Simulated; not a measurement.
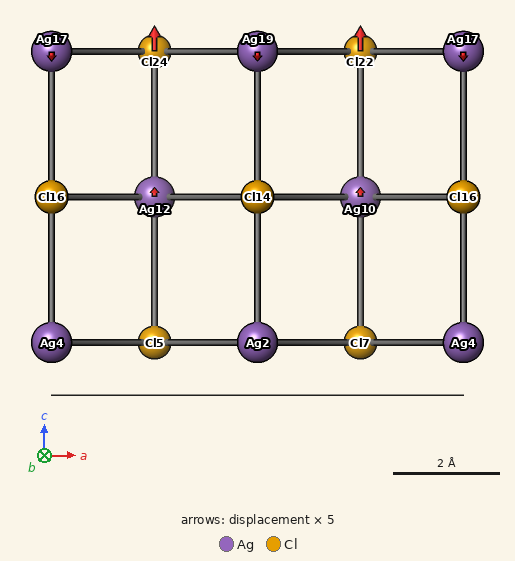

This is a constrained relaxation of a slab of composition AgCl (cut from the Fm-3m phase). The starting structure is drawn; red arrows show the displacements, 5 times their true length.

Style: ball-and-stick. Shown: the cell of the calculation, outlined in the plane, without the vacuum, along the b axis.

Case: clean slab, lower planes held. The slab is the (1 0 0) face of AgCl. 8 atoms are held fixed.

Theory: DFT PBE+D3(BJ), scalar-relativistic, plane waves, PAW.

The input:
```yaml
crystal:
  lattice:
    - [7.7932493107, 0.0, 0.0]
    - [0.0, 7.7932493107, 0.0]
    - [0.0, 0.0, 21.5106594351]
  atoms:
    - { symbol: Ag, position: [0.5, 0.5, 0.3719086355] }
    - { symbol: Ag, position: [0.5, 0.0, 0.3719086355] }
    - { symbol: Ag, position: [0.0, 0.5, 0.3719086355] }
    - { symbol: Ag, position: [0.0, 0.0, 0.3719086355] }
    - { symbol: Cl, position: [0.25, 0.25, 0.3719086355] }
    - { symbol: Cl, position: [0.25, 0.75, 0.3719086355] }
    - { symbol: Cl, position: [0.75, 0.25, 0.3719086355] }
    - { symbol: Cl, position: [0.75, 0.75, 0.3719086355] }
    - { symbol: Ag, position: [0.75, 0.75, 0.5] }
    - { symbol: Ag, position: [0.75, 0.25, 0.5] }
    - { symbol: Ag, position: [0.25, 0.75, 0.5] }
    - { symbol: Ag, position: [0.25, 0.25, 0.5] }
    - { symbol: Cl, position: [0.5, 0.5, 0.5] }
    - { symbol: Cl, position: [0.5, 0.0, 0.5] }
    - { symbol: Cl, position: [0.0, 0.5, 0.5] }
    - { symbol: Cl, position: [0.0, 0.0, 0.5] }
    - { symbol: Ag, position: [0.0, 0.0, 0.6280913645] }
    - { symbol: Ag, position: [0.0, 0.5, 0.6280913645] }
    - { symbol: Ag, position: [0.5, 0.0, 0.6280913645] }
    - { symbol: Ag, position: [0.5, 0.5, 0.6280913645] }
    - { symbol: Cl, position: [0.75, 0.75, 0.6280913645] }
    - { symbol: Cl, position: [0.75, 0.25, 0.6280913645] }
    - { symbol: Cl, position: [0.25, 0.75, 0.6280913645] }
    - { symbol: Cl, position: [0.25, 0.25, 0.6280913645] }
basis:
  ecutwfc: 420
kpoints:
  mp_grid: { grid: [2, 2, 1] }
hamiltonian:
  xc: pbe
  dispersion: d3bj
scf:
  occupations: { method: gaussian, width: 0.05 }
output:
  forces: true
  eigenvalues: true
  write_density: true
  write_potential: true
  elf: true
  volumetric_format: npy
relax:
  adjacent_minimum: "off"
  f_tol: 0.03
  max_steps: 70
  constraints: [{ sites: [0, 1, 2, 3, 4, 5, 6, 7] }]
efield:
  axis: 3
  dipole_correction: true
  ramp_width: 0.04
```

Command:
```bash
dft run input.yaml --threads 4 --pin off --max-ram 12288MiB --backend cpu --events-out ev --progress --plain --runs-dir out
```

### Atoms of which element are displaced furthest, and by how much?

Chlorine: up to 0.10 Å, against 0.04 Å for silver.

### Describe the change and its energy.

The largest moves, 0.10 Å, are those of Cl21, Cl22, Cl23 and Cl24. Cl21 goes along the normal (+c). Largest moves by element: Cl 0.10 Å, Ag 0.04 Å. The lattice vectors keep their values. Near-neighbour distances that change, for instance: Ag10–Cl22 2.755 → 2.817 Å, Cl5–Ag12 2.755 → 2.795 Å, Cl13–Ag20 2.755 → 2.725 Å, Ag1–Cl13 2.755 → 2.745 Å. Among the angles between lasting bonds that change: Cl21–Ag19–Cl24 180.0° → 174.1°, Ag17–Cl23–Ag20 180.0° → 174.1°, Cl14–Ag19–Cl21 90.0° → 92.9°. After 1 accepted move (2 points after the start) the energy has fallen by 55.9 meV per cell of the calculation. The largest force component left free by the constraints goes from 0.2 to 0.029 eV/Å. 1 step only repeated the SCF at the same geometry. The run took 25 s on 4 threads of Intel(R) Xeon(R) Platinum 8488C (Sapphire Rapids), on a shared host, peak memory 3.2 GiB.
